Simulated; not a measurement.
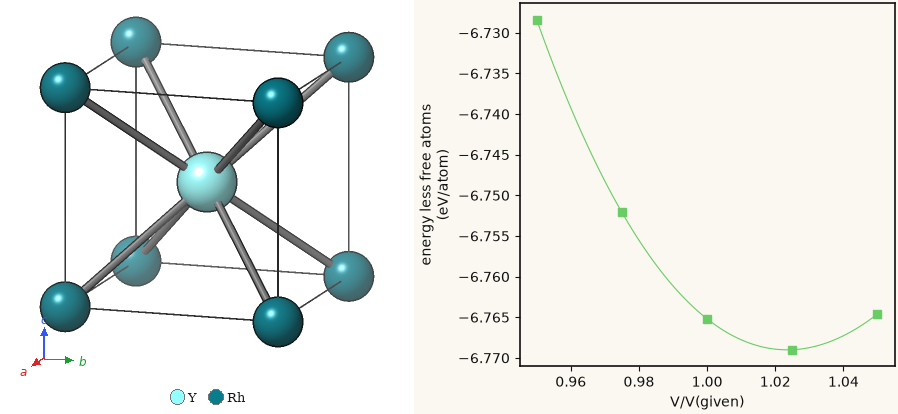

The picture above shows the energy less free atoms against V/V(given) for YRh, space group Pm-3m (No. 221). The conventional cell is drawn beside the plot.

Structure:
```
CELL_PARAMETERS angstrom
3.40700 0.00000 0.00000
0.00000 3.40700 0.00000
0.00000 0.00000 3.40700
ATOMIC_POSITIONS crystal
Y 0.50000 0.50000 0.50000
Rh 0.00000 0.00000 0.00000
```

How it was computed, with an electronic-structure code: periodic Kohn-Sham DFT of a crystal at fixed atoms, scaled to the stated factor times the given cell; pressure positive in compression, energy less spherical unpolarised free atoms. Level: PBE.

method all-electron LAPW; relativity scalar; k mesh 11×11×11; occupations Fermi–Dirac; smearing width 0.08 eV; basis error target 0.25 (meV/atom); nucleus Gaussian.

V(given) is 19.77 Å³/atom.

From this curve and the settings, what does the calculation give for the pressure at the same points?

The pressure falls from 9.6 GPa at V/V(given) 0.950 to −2.6 GPa at 1.050, and changes sign near 1.024.

```tsv
V/V(given)	pressure (GPa)
0.950	9.6
0.975	5.9
1.000	2.7
1.025	-0.2
1.050	-2.6
```

Run times: 5 timed runs behind this (inputs of 2 atoms) needed 19 to 26 s of wall time each (median 20 s), on one thread (processor not recorded). The program was a development build.
